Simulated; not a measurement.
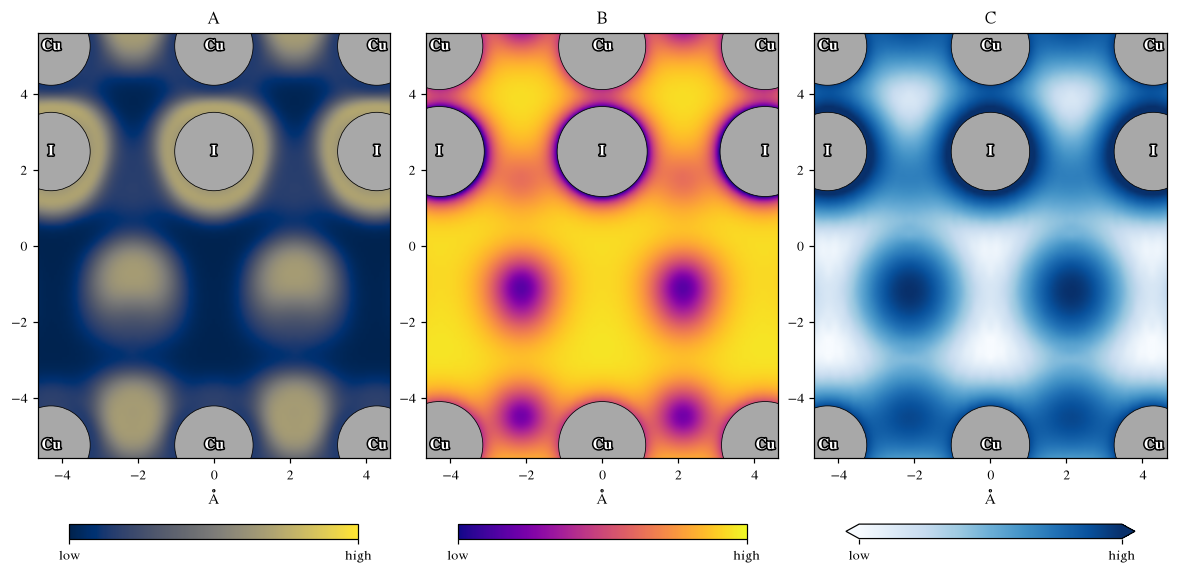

CuI: 3 fields on the (100) plane of the conventional cell, with unlabelled colour scales. Grey discs cover the atomic cores.

Space group R3m; changed on purpose from its base cell (all I atoms moved -0.150 Å, as atom 2 towards its neighbour atom 1 (Cu) at 2.625 A); computed without spin polarisation.

Method: DFT PBE, scalar-relativistic, plane waves, PAW.

### The panels show electron localisation function, electrostatic potential energy of an electron and valence pseudo-density in some order. Assign them.

Panel A: electron localisation function. Panel B: electrostatic potential energy of an electron (low next to the atoms, rising into the space between them). Panel C: valence pseudo-density. From the grid: Cu–I (2.78 Å): ρ at the midpoint is about 0.32 e/Å³, with its minimum of 0.28 e/Å³ about 1.2 Å from Cu; the ELF is about 0.50 at the midpoint.

The PBE single point behind this (2 atoms in its input) took 8.5 s of wall time on one thread of Arm Neoverse V2, with a peak memory of 0.38 GiB. The host was shared with other jobs. The program was a development build.
